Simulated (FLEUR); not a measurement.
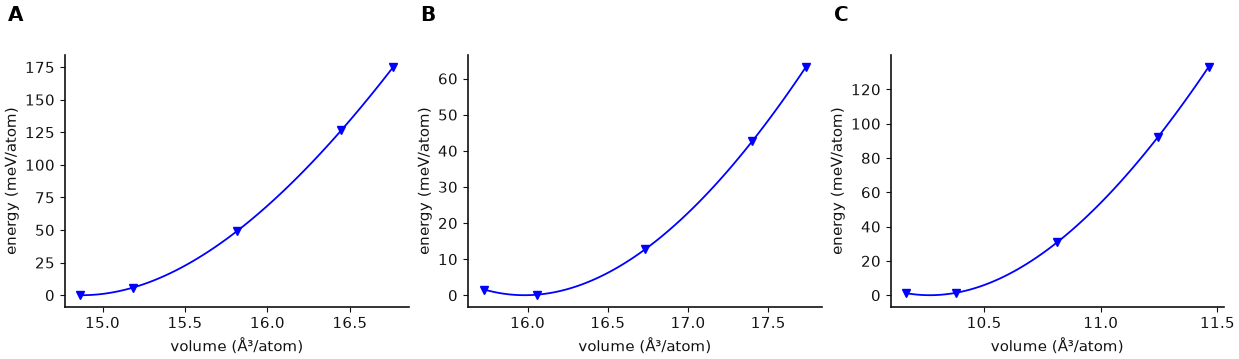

Each panel shows the energy against volume for one of these solids: Pt, P6_3/mmc (No. 194); TaN, Fm-3m (No. 225); Ti, Fm-3m (No. 225).

Calculation (FLEUR MaX-R8.1 (later development tree)): all-electron LAPW DFT, no spin polarisation; energies at scaled volumes of the given cell, shape and fractions fixed, counted from the fit's minimum, third-order Birch-Murnaghan fit. Level: LDA.

Which panel belongs to which solid?

Answer. A is Pt (energy from 0 meV/atom to 175 meV/atom, V0 14.87 Å³/atom, B0 301 GPa); B is Ti (energy from 0.15 meV/atom to 63.24 meV/atom, V0 15.98 Å³/atom, B0 124 GPa); C is TaN (energy from 1 meV/atom to 133 meV/atom, V0 10.27 Å³/atom, B0 374 GPa).

For Pt, limits of the calculation: the fit and the printed pressures may not fully agree, or the minimum may lie near the end of the range; spin-orbit coupling left out, heavy elements; the atomic fractions, and in a volume scan the shape, are frozen while scaling, which makes layered, chain and framework solids too stiff.
